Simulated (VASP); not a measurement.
## Energy of PtTe₂ along an even scaling of the cell

System: PtTe₂ (3 atoms in the cell).
Method: Kohn-Sham DFT of a periodic cell, PBEsol, VASP PAW PBE potentials, recommended, no spin polarisation (VASP 6.6.1).

The 7 runs differ only in the geometry, by an even scaling of the cell at fixed fractional positions. The structure derives from an entry of the Crystallography Open Database.

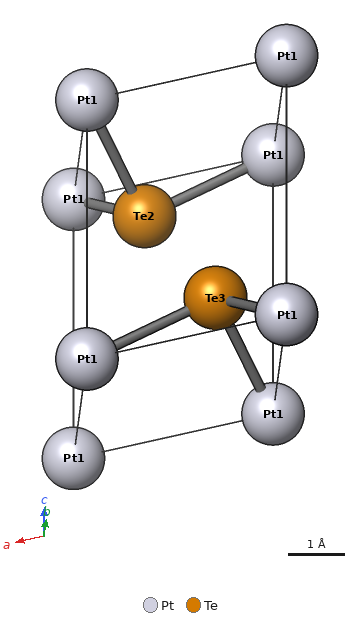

Figure 1. The structure of run 4 (ball-and-stick view of the cell of the calculation, seen at an oblique angle; atoms are numbered from 1 in the order of the input).

## INCAR of run 4
```
ALGO = Normal ; EDIFF = 1E-7
ENCUT = 520 ; GGA = PS
ISIF = 2 ; ISMEAR = -1
LASPH = T ; LCHARG = F
LREAL = F ; LWAVE = F
NBANDS = 18 ; NELM = 60
PREC = Accurate ; SIGMA = 0.05
```

## KPOINTS of run 4
```
k-points
0
Gamma
  8 8 5
```

## POSCAR of run 4
```
Te2Pt
1.0
    4.0100000000      0.0000000000      0.0000000000
   -2.0050000000      3.4727618692      0.0000000000
    0.0000000000      0.0000000000      5.2010000000
Pt Te
1 2
Direct
    0.0000000000      0.0000000000      0.0000000000
    0.6666666667      0.3333333333      0.7500000000
    0.3333333333      0.6666666667      0.2500000000
```

Command:
```bash
cat potpaw_PBE.64/Pt/POTCAR potpaw_PBE.64/Te/POTCAR > POTCAR
mpirun -np 1 vasp_std > vasp.out
```

Run 6 differs from it as follows:
```diff
-    4.0100000000      0.0000000000      0.0000000000
-   -2.0050000000      3.4727618692      0.0000000000
-    0.0000000000      0.0000000000      5.2010000000
+    4.0627692093      0.0000000000      0.0000000000
+   -2.0313846047      3.5184613450      0.0000000000
+    0.0000000000      0.0000000000      5.2694420593
```

## Results, with one run withheld

```tsv
run	volume per atom (Å³)	free energy per atom, from the lowest run given (meV)	pressure (GPa)
1	22.694	83.12	13.00
2	23.177	49.02	9.64
3	23.660	24.47	6.65
4	24.143	8.44	3.98
5	24.626	0.00	1.61
6	25.108	?	?
7	25.591	2.70	−2.40
```

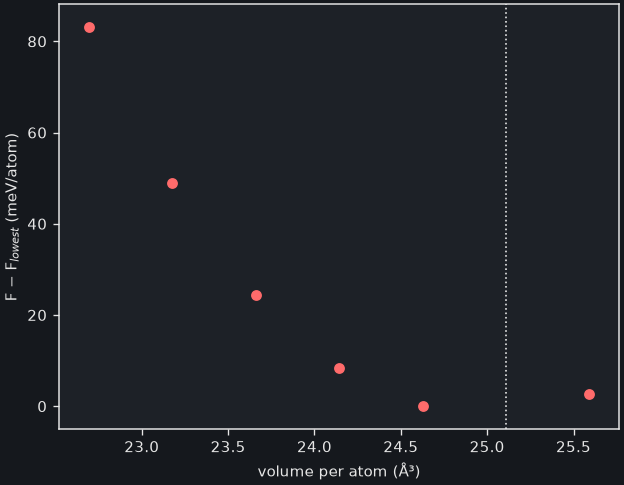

Figure 2. Free energy per atom of the runs given; the dotted line marks run 6.

Fit the runs given and predict run 6.

A cubic polynomial in V^(−2/3) (the Birch–Murnaghan form), fitted to the 6 runs given, misses them by under 0.01 meV per atom. With x = V^(−2/3) − 0.12035 Å⁻², it reads F = 13.841 + 9375.4 x + 1.4186e+06 x² + 5.2107e+06 x³ (meV per atom). At run 6 it gives −1.67 meV per atom, and the run itself gives −1.67. The slope of the fit gives a pressure −dF/dV of −0.48 GPa there, and the run prints −0.51 GPa. The fit has its minimum at 24.993 Å³ per atom, where V d²F/dV² gives 107 GPa. Cell shape and fractional positions are held, so this is the stiffness under even scaling; the relaxed bulk modulus wasn't computed and can be far lower in a crystal of layers, chains or molecules like this one.

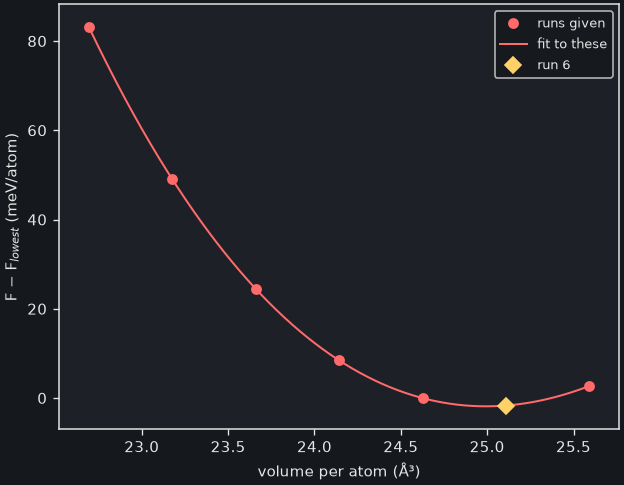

Figure 3. The fit and the withheld run.

## OSZICAR and lines of OUTCAR (run 6)
```
N       E                     dE             d eps       ncg     rms          rms(c)
DAV:   1     0.101312435954E+03    0.10131E+03   -0.92031E+03  1440   0.103E+03
DAV:   2    -0.111742991396E+02   -0.11249E+03   -0.10911E+03  1810   0.191E+02
DAV:   3    -0.156658195756E+02   -0.44915E+01   -0.44336E+01  1670   0.382E+01
DAV:   4    -0.157252854052E+02   -0.59466E-01   -0.59443E-01  1886   0.489E+00
DAV:   5    -0.157264076967E+02   -0.11223E-02   -0.11223E-02  1712   0.600E-01    0.134E+01
DAV:   6    -0.154089042116E+02    0.31750E+00   -0.26450E+00  1532   0.131E+01    0.896E+00
DAV:   7    -0.152758123612E+02    0.13309E+00   -0.57355E-01  1488   0.708E+00    0.400E+00
DAV:   8    -0.152457240215E+02    0.30088E-01   -0.70579E-02  1572   0.196E+00    0.940E-01
DAV:   9    -0.152438773179E+02    0.18467E-02   -0.72962E-03  1580   0.683E-01    0.471E-01
DAV:  10    -0.152438425535E+02    0.34764E-04   -0.10738E-03  1634   0.199E-01    0.968E-02
DAV:  11    -0.152438138296E+02    0.28724E-04   -0.16616E-04  1608   0.950E-02    0.582E-02
DAV:  12    -0.152438128651E+02    0.96450E-06   -0.10567E-05  1698   0.197E-02    0.335E-02
DAV:  13    -0.152438122936E+02    0.57149E-06   -0.27724E-06  1514   0.102E-02    0.863E-03
DAV:  14    -0.152438114252E+02    0.86843E-06   -0.24743E-06  1548   0.127E-02    0.159E-03
DAV:  15    -0.152438114455E+02   -0.20348E-07   -0.12030E-07   822   0.213E-03
   1 F= -.15243811E+02 E0= -.15237542E+02  d E =-.125386E-01
[... from OUTCAR:]
  free energy    TOTEN  =       -15.24381145 eV
  energy without entropy =      -15.23127283  energy(sigma->0) =      -15.23754214
 E-fermi :   8.2747     XC(G=0): -10.5271     alpha+bet :-12.8440
  free  energy   TOTEN  =       -15.2438114455 eV
  energy  without entropy=      -15.2312728322  energy(sigma->0) =      -15.23754214
```

Notes: Spin–orbit coupling is left out, which matters for Pt.

Wall times with 3 atoms in the input: PBEsol single point, 28 s; PBEsol equation of state (6 runs), 26 to 29 s each. They ran on one MPI rank of Intel Xeon Platinum 8488C (Sapphire Rapids). This isn't a like-for-like benchmark. The hosts were shared, so the times are rough.
